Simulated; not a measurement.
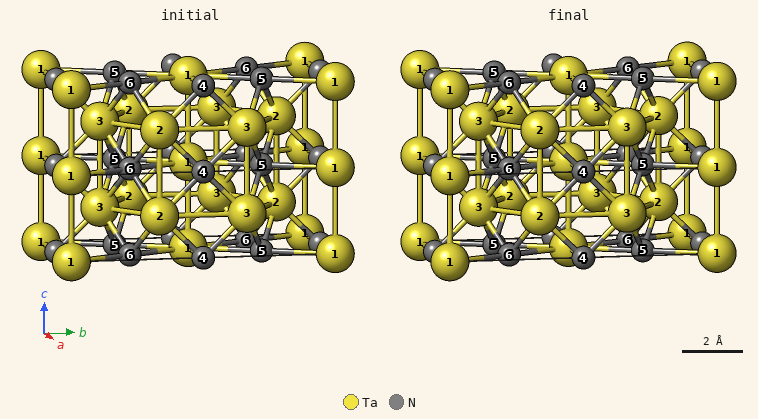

The structure of solid TaN (set up in P2/m) before (left) and after (right) a relaxation, at one scale.

The picture is a ball-and-stick view of the conventional cell (2 times the calculation's cell), repeated 1 × 1 × 2 with one cell outlined, seen slightly off an axis. Lengths and directions refer to the drawn axes.

Case: uniaxial strain along a of -6.0 %; b, c and atoms relaxed.

Level of theory: DFT PBEsol, scalar-relativistic, plane waves, PAW.

The input:
```yaml
crystal:
  lattice:
    - [4.8927840485, 0.0, 0.0]
    - [-2.4463920242, 4.5753557558, 0.0]
    - [0.0, 0.0, 2.947141202]
  atoms:
    - { symbol: Ta, position: [0.0, 0.0, 0.0] }
    - { symbol: Ta, position: [0.334667026, 0.6690250309, 0.5] }
    - { symbol: Ta, position: [0.665332974, 0.3309749691, 0.5] }
    - { symbol: "N", position: [0.5, 0.0, 0.0] }
    - { symbol: "N", position: [0.5, 0.5, 0.0] }
    - { symbol: "N", position: [0.0, 0.5, 0.0] }
basis:
  ecutwfc: 420
kpoints:
  mp_grid: { grid: [12, 12, 12] }
hamiltonian:
  xc: pbesol
scf:
  occupations: { method: gaussian, width: 0.1 }
output:
  forces: true
  stress: true
  eigenvalues: true
relax:
  adjacent_minimum: "off"
  f_tol: 0.008
  max_steps: 40
  cell: { stress_tol: 0.015, fix: [a, angles] }
```

Command:
```bash
dft run input.yaml --threads 1 --pin off --max-ram 2560MiB --backend cpu --events-out ev --progress --plain --runs-dir out
```

Question: Describe what moved and what it gained.

Answer: The run was cut off at its time limit before the relaxation converged, so the last structure is only a point on the way. The energy falls by 2.9 meV per atom in 2 geometry steps. The largest force component goes from 0.52 to 0.035 eV/Å. Pressure: 8.31 GPa at the start and 4.27 GPa at the end. The largest moves relative to the cell, 0.021 Å, are those of Ta2 and Ta3. Ta3 goes along −b. N stays in place. The volume changes by +1.3 %, with a unchanged at 4.893 Å, b 9.151 → 9.273 Å (+1.3 %), c 2.947 → 2.946 Å (0.0 %), γ 90.0° → 90.4°. Some distances before and after: Ta1–Ta2 3.397 → 3.453 Å, Ta2–Ta3 2.893 → 2.934 Å, Ta1–N6 2.594 → 2.629 Å, Ta1–N5 2.594 → 2.613 Å. Within 0.06 Å the space group is Cmmm at the start and Cmmm at the end; at a tighter tolerance it can be lower.

The PBEsol cell relaxation behind this (6 atoms in its input) was stopped at its time limit after 4.9 min of wall time on one thread of Arm Neoverse V1, with a peak memory of 0.98 GiB. The host was shared, and the program was a development build.
